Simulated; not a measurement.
## Zn15Se16 (charge −1): geometry relaxation (part 3 of 3)

Zn15Se16 (defect cell, 31 atoms in the cell, total charge −1); DFT PBE, scalar-relativistic, plane waves, PAW, spin-polarised; cutoff 420 eV, 2×2×2 k-mesh, Gaussian smearing of 0.01 eV, collinear spins. The structure derives from a Materials Project entry. It belongs to a series of runs on one base structure; here: Zn vacancy (site a), charge -1, atoms relaxed at the host's cell, started again with a moment of 3 μB.

### Output, continued
```
--- Relaxed structure (2 steps of the walk, 2 accepted, 0 SCFs on fresh bases) ---
  F+E_penalty+E_count = -137304.31057095 eV   max|allowed force component| = 7.353e-3 eV/Å
  atoms:
    - { symbol: Zn, position: [0.2485280493, 0.25, 0.4920364693] }
    - { symbol: Zn, position: [0.0, 0.24999999999999994, 0.75] }
    - { symbol: Zn, position: [0.7420364693000001, -0.0014719506999999188, 0.24999999999999997] }
    - { symbol: Zn, position: [0.7420364693, 0.24999999999999992, -0.001471950700000002] }
    - { symbol: Zn, position: [0.5000000000000001, -0.0014719507000000038, 0.49203646930000006] }
    - { symbol: Zn, position: [0.25796353070000005, 0.007963530699999999, 0.7564915800000003] }
    - { symbol: Zn, position: [0.0, 0.75, 0.24999999999999994] }
    - { symbol: Zn, position: [1.0064915800000003, 1.0079635307000003, 1.0079635307000003] }
    - { symbol: Zn, position: [0.7514719507000001, 0.7435084200000001, 0.5014719507] }
    - { symbol: Zn, position: [0.5, 0.7500000000000001, 0.7500000000000001] }
    - { symbol: Zn, position: [0.2485280493, 0.4920364693, 0.25] }
    - { symbol: Zn, position: [0.25796353070000005, 0.7564915800000003, 0.007963530699999999] }
    - { symbol: Zn, position: [-0.006491580000000011, 0.5014719507, 0.5014719507] }
    - { symbol: Zn, position: [0.7514719507000001, 0.5014719507, 0.7435084200000001] }
    - { symbol: Zn, position: [0.5, 0.49203646929999995, -0.0014719507000000003] }
    - { symbol: Se, position: [0.5, 0.009085231999999971, 0.25] }
    - { symbol: Se, position: [0.2508420956, 0.000842095600000009, 0.4998663918] }
    - { symbol: Se, position: [0.0009757038000000051, 0.0001336081999999683, 0.7509757038] }
    - { symbol: Se, position: [0.7491579044, 0.7490242961999999, 0.25] }
    - { symbol: Se, position: [0.7498663918, 0.0008420956000000368, 0.0008420956000000368] }
    - { symbol: Se, position: [0.5, 0.7490242962, 0.4991579044000001] }
    - { symbol: Se, position: [0.2501336082, 0.7509757038000001, 0.7509757038000001] }
    - { symbol: Se, position: [-0.0009757038000000329, 0.4991579044000001, 0.25000000000000006] }
    - { symbol: Se, position: [0.0009757037999999496, 0.7509757038, 0.00013360820000007934] }
    - { symbol: Se, position: [0.7409147680000001, 0.490914768, 0.49091476800000006] }
    - { symbol: Se, position: [0.5, 0.49915790440000013, 0.7490242962] }
    - { symbol: Se, position: [0.25908523200000005, 0.25, 0.25] }
    - { symbol: Se, position: [0.2508420956, 0.4998663918, 0.000842095600000009] }
    - { symbol: Se, position: [-0.0009757037999999774, 0.24999999999999997, 0.4991579044] }
    - { symbol: Se, position: [0.7491579044000001, 0.25, 0.7490242962] }
    - { symbol: Se, position: [0.5000000000000001, 0.25000000000000006, 0.009085232000000026] }
--- Löwdin populations: 31 sites ---
  site symbol       q [e]    m [muB]
     0     Zn     10.7873     0.0010
     1     Zn     10.7868     0.0004
     2     Zn     10.7873     0.0010
     3     Zn     10.7873     0.0010
     4     Zn     10.7873     0.0010
     5     Zn     10.7873     0.0010
     6     Zn     10.7868     0.0004
     7     Zn     10.7873     0.0010
     8     Zn     10.7873     0.0010
     9     Zn     10.7868     0.0004
    10     Zn     10.7873     0.0010
    11     Zn     10.7873     0.0010
    12     Zn     10.7873     0.0010
    13     Zn     10.7873     0.0010
    14     Zn     10.7873     0.0010
    15     Se     16.9262     0.1591
    16     Se     17.0363     0.0291
    17     Se     17.0363     0.0291
    18     Se     17.0363     0.0291
    19     Se     17.0363     0.0291
    20     Se     17.0363     0.0291
    21     Se     17.0363     0.0291
    22     Se     17.0363     0.0291
    23     Se     17.0363     0.0291
    24     Se     16.9262     0.1591
    25     Se     17.0363     0.0291
    26     Se     16.9262     0.1591
    27     Se     17.0363     0.0291
    28     Se     17.0363     0.0291
    29     Se     17.0363     0.0291
    30     Se     16.9262     0.1591
  spilling = 0.006983 (of n_electrons = 437.000000)
```

### File populations.tsv
```
# site	symbol	l	j	q_up	q_dn
# orbitals = lowdin
# n_electrons = 437.000000
# spilling = 0.006983
0	Zn	0_4S	-	0.402462	0.404482
0	Zn	2_3D	-	4.991658	4.988681
1	Zn	0_4S	-	0.401945	0.403006
1	Zn	2_3D	-	4.991660	4.990215
2	Zn	0_4S	-	0.402462	0.404482
2	Zn	2_3D	-	4.991658	4.988681
3	Zn	0_4S	-	0.402462	0.404482
3	Zn	2_3D	-	4.991658	4.988681
4	Zn	0_4S	-	0.402462	0.404482
4	Zn	2_3D	-	4.991658	4.988681
5	Zn	0_4S	-	0.402462	0.404482
5	Zn	2_3D	-	4.991658	4.988681
6	Zn	0_4S	-	0.401945	0.403006
6	Zn	2_3D	-	4.991660	4.990215
7	Zn	0_4S	-	0.402462	0.404482
7	Zn	2_3D	-	4.991658	4.988681
8	Zn	0_4S	-	0.402462	0.404482
8	Zn	2_3D	-	4.991658	4.988681
9	Zn	0_4S	-	0.401945	0.403006
9	Zn	2_3D	-	4.991660	4.990215
10	Zn	0_4S	-	0.402462	0.404482
10	Zn	2_3D	-	4.991658	4.988681
11	Zn	0_4S	-	0.402462	0.404482
11	Zn	2_3D	-	4.991658	4.988681
12	Zn	0_4S	-	0.402462	0.404482
12	Zn	2_3D	-	4.991658	4.988681
13	Zn	0_4S	-	0.402462	0.404482
13	Zn	2_3D	-	4.991658	4.988681
14	Zn	0_4S	-	0.402462	0.404482
14	Zn	2_3D	-	4.991658	4.988681
15	Se	0_4S	-	0.958136	0.956831
15	Se	1_4P	-	2.584547	2.426796
15	Se	2_3D	-	4.999951	4.999954
16	Se	0_4S	-	0.950364	0.950435
16	Se	1_4P	-	2.582397	2.553194
16	Se	2_3D	-	4.999952	4.999953
17	Se	0_4S	-	0.950364	0.950435
17	Se	1_4P	-	2.582397	2.553194
17	Se	2_3D	-	4.999952	4.999953
18	Se	0_4S	-	0.950364	0.950435
18	Se	1_4P	-	2.582397	2.553194
18	Se	2_3D	-	4.999952	4.999953
19	Se	0_4S	-	0.950364	0.950435
19	Se	1_4P	-	2.582397	2.553194
19	Se	2_3D	-	4.999952	4.999953
20	Se	0_4S	-	0.950364	0.950435
20	Se	1_4P	-	2.582397	2.553194
20	Se	2_3D	-	4.999952	4.999953
21	Se	0_4S	-	0.950364	0.950435
21	Se	1_4P	-	2.582397	2.553194
21	Se	2_3D	-	4.999952	4.999953
22	Se	0_4S	-	0.950364	0.950435
22	Se	1_4P	-	2.582397	2.553194
22	Se	2_3D	-	4.999952	4.999953
23	Se	0_4S	-	0.950364	0.950435
23	Se	1_4P	-	2.582397	2.553194
23	Se	2_3D	-	4.999952	4.999953
24	Se	0_4S	-	0.958136	0.956831
24	Se	1_4P	-	2.584547	2.426796
24	Se	2_3D	-	4.999951	4.999954
25	Se	0_4S	-	0.950364	0.950435
25	Se	1_4P	-	2.582397	2.553194
25	Se	2_3D	-	4.999952	4.999953
26	Se	0_4S	-	0.958136	0.956831
26	Se	1_4P	-	2.584547	2.426796
26	Se	2_3D	-	4.999951	4.999954
27	Se	0_4S	-	0.950364	0.950435
27	Se	1_4P	-	2.582397	2.553194
27	Se	2_3D	-	4.999952	4.999953
28	Se	0_4S	-	0.950364	0.950435
28	Se	1_4P	-	2.582397	2.553194
28	Se	2_3D	-	4.999952	4.999953
29	Se	0_4S	-	0.950364	0.950435
29	Se	1_4P	-	2.582397	2.553194
29	Se	2_3D	-	4.999952	4.999953
30	Se	0_4S	-	0.958136	0.956831
30	Se	1_4P	-	2.584547	2.426796
30	Se	2_3D	-	4.999951	4.999954
```

### Trajectory as extended XYZ (Å, eV, eV/Å), 2 frames, from step=1 to step=2
```
31
Lattice="-5.7318 5.7318 -5.7318 5.7318 -5.7318 -5.7318 -5.7318 -5.7318 5.7318" Properties=species:S:1:pos:R:3:forces:R:3 step=1 energy=-137304.31057
Zn   -2.8118   -2.8287   -0.0372    0.0009  -0.0074   0.0074
Zn   -2.8659   -5.7318    2.8659    0.0000   0.0000   0.0000
Zn   -5.6946    2.8287   -2.8118   -0.0074   0.0074   0.0009
Zn   -2.8118    2.8287   -5.6946    0.0009   0.0074  -0.0074
Zn   -5.6946    0.0541   -0.0372   -0.0074   0.0009   0.0074
Zn   -5.7690   -2.9031    2.8118    0.0074   0.0074  -0.0009
Zn    2.8659   -5.7318   -2.8659    0.0000   0.0000   0.0000
Zn   -5.7690   -5.7858   -5.7690    0.0074  -0.0009   0.0074
Zn   -2.9200   -2.8287   -5.6946   -0.0009  -0.0074  -0.0074
Zn   -2.8659   -5.7318   -2.8659    0.0000   0.0000   0.0000
Zn   -0.0372   -2.8287   -2.8118    0.0074  -0.0074   0.0009
Zn    2.8118   -2.9031   -5.7690   -0.0009   0.0074   0.0074
Zn    0.0372   -5.7858    0.0372   -0.0074  -0.0009  -0.0074
Zn   -5.6946   -2.8287   -2.9200   -0.0074  -0.0074  -0.0009
Zn   -0.0372    0.0541   -5.6946    0.0074   0.0009  -0.0074
Se   -4.2467    1.3809   -1.4850    0.0024  -0.0024  -0.0024
Se   -4.2981   -1.4322    1.4225    0.0004   0.0004  -0.0049
Se   -4.3092   -4.2996    4.2981   -0.0049  -0.0004  -0.0004
Se   -1.4337   -1.4322   -7.1543   -0.0004   0.0004   0.0049
Se   -4.2981    4.2884   -4.2981    0.0004  -0.0049   0.0004
Se   -1.4337   -4.2884   -4.2981   -0.0004   0.0049   0.0004
Se   -1.4337   -7.1751   -1.4337   -0.0004  -0.0049  -0.0004
Se    1.4337   -4.2996   -1.4225    0.0004  -0.0004   0.0049
Se    4.2981   -4.2996   -4.3092   -0.0004  -0.0004  -0.0049
Se   -4.2467   -1.3809   -4.2467    0.0024   0.0024   0.0024
Se   -4.2981   -4.2884   -1.4337    0.0004   0.0049  -0.0004
Se   -1.4850   -1.3809   -1.4850   -0.0024   0.0024  -0.0024
Se    1.4225   -1.4322   -4.2981   -0.0049   0.0004   0.0004
Se   -1.4225   -4.2996    1.4337    0.0049  -0.0004   0.0004
Se   -7.1543   -1.4322   -1.4337    0.0049   0.0004  -0.0004
Se   -1.4850    1.3809   -4.2467   -0.0024  -0.0024   0.0024
31
Lattice="-5.7318 5.7318 -5.7318 5.7318 -5.7318 -5.7318 -5.7318 -5.7318 5.7318" Properties=species:S:1:pos:R:3:forces:R:3 step=2 energy=-137304.31057
Zn   -2.8118   -2.8287   -0.0372    0.0009  -0.0074   0.0074
Zn   -2.8659   -5.7318    2.8659    0.0000   0.0000   0.0000
Zn   -5.6946    2.8287   -2.8118   -0.0074   0.0074   0.0009
Zn   -2.8118    2.8287   -5.6946    0.0009   0.0074  -0.0074
Zn   -5.6946    0.0541   -0.0372   -0.0074   0.0009   0.0074
Zn   -5.7690   -2.9031    2.8118    0.0074   0.0074  -0.0009
Zn    2.8659   -5.7318   -2.8659    0.0000   0.0000   0.0000
Zn   -5.7690   -5.7858   -5.7690    0.0074  -0.0009   0.0074
Zn   -2.9200   -2.8287   -5.6946   -0.0009  -0.0074  -0.0074
Zn   -2.8659   -5.7318   -2.8659    0.0000   0.0000   0.0000
Zn   -0.0372   -2.8287   -2.8118    0.0074  -0.0074   0.0009
Zn    2.8118   -2.9031   -5.7690   -0.0009   0.0074   0.0074
Zn    0.0372   -5.7858    0.0372   -0.0074  -0.0009  -0.0074
Zn   -5.6946   -2.8287   -2.9200   -0.0074  -0.0074  -0.0009
Zn   -0.0372    0.0541   -5.6946    0.0074   0.0009  -0.0074
Se   -4.2467    1.3809   -1.4850    0.0025  -0.0025  -0.0025
Se   -4.2981   -1.4322    1.4225    0.0004   0.0004  -0.0049
Se   -4.3092   -4.2996    4.2981   -0.0049  -0.0004  -0.0004
Se   -1.4337   -1.4322   -7.1543   -0.0004   0.0004   0.0049
Se   -4.2981    4.2884   -4.2981    0.0004  -0.0049   0.0004
Se   -1.4337   -4.2884   -4.2981   -0.0004   0.0049   0.0004
Se   -1.4337   -7.1751   -1.4337   -0.0004  -0.0049  -0.0004
Se    1.4337   -4.2996   -1.4225    0.0004  -0.0004   0.0049
Se    4.2981   -4.2996   -4.3092   -0.0004  -0.0004  -0.0049
Se   -4.2467   -1.3809   -4.2467    0.0025   0.0025   0.0025
Se   -4.2981   -4.2884   -1.4337    0.0004   0.0049  -0.0004
Se   -1.4850   -1.3809   -1.4850   -0.0025   0.0025  -0.0025
Se    1.4225   -1.4322   -4.2981   -0.0049   0.0004   0.0004
Se   -1.4225   -4.2996    1.4337    0.0049  -0.0004   0.0004
Se   -7.1543   -1.4322   -1.4337    0.0049   0.0004  -0.0004
Se   -1.4850    1.3809   -4.2467   -0.0025  -0.0025   0.0025
```

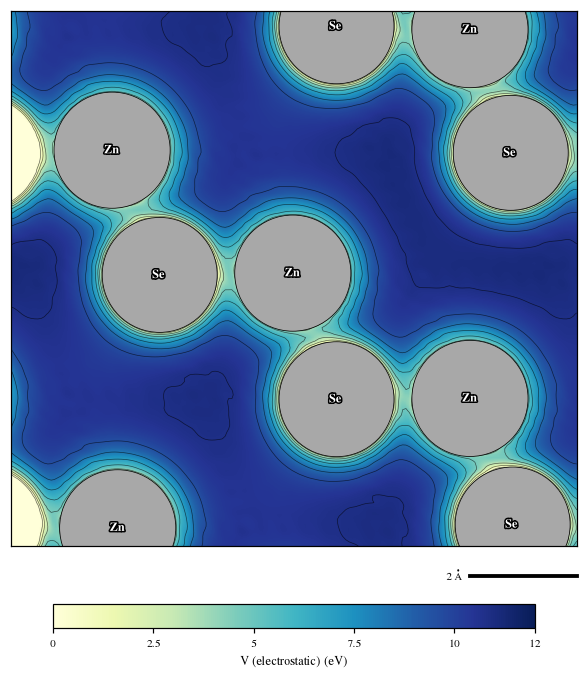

Figure 1. Electrostatic potential energy of an electron on the (100) plane of the calculation cell. Grey discs, where drawn, cover atomic cores. Atoms in the plane: Zn and Se. Outside the cores the potential energy rises away from the atoms and is highest about 2.4 Å from the nearest atoms; outside the discs it spans about 10 eV, and its zero is arbitrary. The plotted fields are those of the smooth pseudo-waves, so they aren't physical inside the PAW spheres.

This output came from the following input.

### The input
```yaml
crystal:
  lattice:
    - [-5.7317611754, 5.7317611754, -5.7317611754]
    - [5.7317611754, -5.7317611754, -5.7317611754]
    - [-5.7317611754, -5.7317611754, 5.7317611754]
  atoms:
    - { symbol: Zn, position: [0.2485280493, 0.25, 0.4920364693] }
    - { symbol: Zn, position: [0.0, 0.25, 0.75] }
    - { symbol: Zn, position: [0.7420364693, -0.0014719507, 0.25] }
    - { symbol: Zn, position: [0.7420364693, 0.25, -0.0014719507] }
    - { symbol: Zn, position: [0.5, -0.0014719507, 0.4920364693] }
    - { symbol: Zn, position: [0.2579635307, 0.0079635307, 0.75649158] }
    - { symbol: Zn, position: [0.0, 0.75, 0.25] }
    - { symbol: Zn, position: [1.00649158, 1.0079635307, 1.0079635307] }
    - { symbol: Zn, position: [0.7514719507, 0.74350842, 0.5014719507] }
    - { symbol: Zn, position: [0.5, 0.75, 0.75] }
    - { symbol: Zn, position: [0.2485280493, 0.4920364693, 0.25] }
    - { symbol: Zn, position: [0.2579635307, 0.75649158, 0.0079635307] }
    - { symbol: Zn, position: [-0.00649158, 0.5014719507, 0.5014719507] }
    - { symbol: Zn, position: [0.7514719507, 0.5014719507, 0.74350842] }
    - { symbol: Zn, position: [0.5, 0.4920364693, -0.0014719507] }
    - { symbol: Se, position: [0.5, 0.009085232, 0.25], spin: 0.75 }
    - { symbol: Se, position: [0.2508420956, 0.0008420956, 0.4998663918] }
    - { symbol: Se, position: [0.0009757038, 0.0001336082, 0.7509757038] }
    - { symbol: Se, position: [0.7491579044, 0.7490242962, 0.25] }
    - { symbol: Se, position: [0.7498663918, 0.0008420956, 0.0008420956] }
    - { symbol: Se, position: [0.5, 0.7490242962, 0.4991579044] }
    - { symbol: Se, position: [0.2501336082, 0.7509757038, 0.7509757038] }
    - { symbol: Se, position: [-0.0009757038, 0.4991579044, 0.25] }
    - { symbol: Se, position: [0.0009757038, 0.7509757038, 0.0001336082] }
    - { symbol: Se, position: [0.740914768, 0.490914768, 0.490914768], spin: 0.75 }
    - { symbol: Se, position: [0.5, 0.4991579044, 0.7490242962] }
    - { symbol: Se, position: [0.259085232, 0.25, 0.25], spin: 0.75 }
    - { symbol: Se, position: [0.2508420956, 0.4998663918, 0.0008420956] }
    - { symbol: Se, position: [-0.0009757038, 0.25, 0.4991579044] }
    - { symbol: Se, position: [0.7491579044, 0.25, 0.7490242962] }
    - { symbol: Se, position: [0.5, 0.25, 0.009085232], spin: 0.75 }
  host:
    lattice:
      - [0.0, 2.8658805877, 2.8658805877]
      - [2.8658805877, 0.0, 2.8658805877]
      - [2.8658805877, 2.8658805877, 0.0]
    atoms:
      - { symbol: Zn, position: [0.0, 0.0, 0.0] }
      - { symbol: Se, position: [0.75, 0.75, 0.75] }
total_charge: -1
basis:
  ecutwfc: 420
  xc_grid: 2
kpoints:
  mp_grid: { grid: [2, 2, 2], shift: [0.5, 0.5, 0.5] }
hamiltonian:
  xc: pbe
scf:
  occupations: { method: gaussian, width: 0.01 }
output:
  forces: true
  stress: false
  eigenvalues: true
  populations: true
  charged_corrections:
    defect_position: [0.5, 0.25, 0.25]
    epsilon: [[10.789, 0.0, 0.0], [0.0, 10.789, 0.0], [0.0, 0.0, 10.789]]
  write_density: true
  write_potential: true
  elf: true
  volumetric_format: npy
magnetization:
  spin_polarized: true
relax:
  adjacent_minimum: "off"
  f_tol: 0.025
  max_steps: 45
```

Launched with:
```bash
dft run input.yaml --threads 4 --pin off --max-ram 10240MiB --backend cpu --events-out ev --progress --plain --runs-dir out
```

### Results in brief

- outcome: converged
- electrons treated: 437
- free energy: −137304.3106 eV
- Fermi energy: 5.847 eV
- gap on the k-point mesh: none (metallic)
- net moment of the cell: 1.00 μB
- integrated absolute moment: 1.04 μB
- final volume: 753.22 Å³
- largest force (length of the vector) at the end: 0.010 eV/Å
- hardware: 4 threads of Intel Xeon @ 2.50GHz (Skylake/Cascade Lake), 189 GiB of memory available, shared host
- wall time: 2.5 min (CPU time 8.9 min)
- peak memory: 3.7 GiB

The cell is charged and computed with a neutralising background, so its energy and pressure depend on the cell and aren't those of a real crystal.
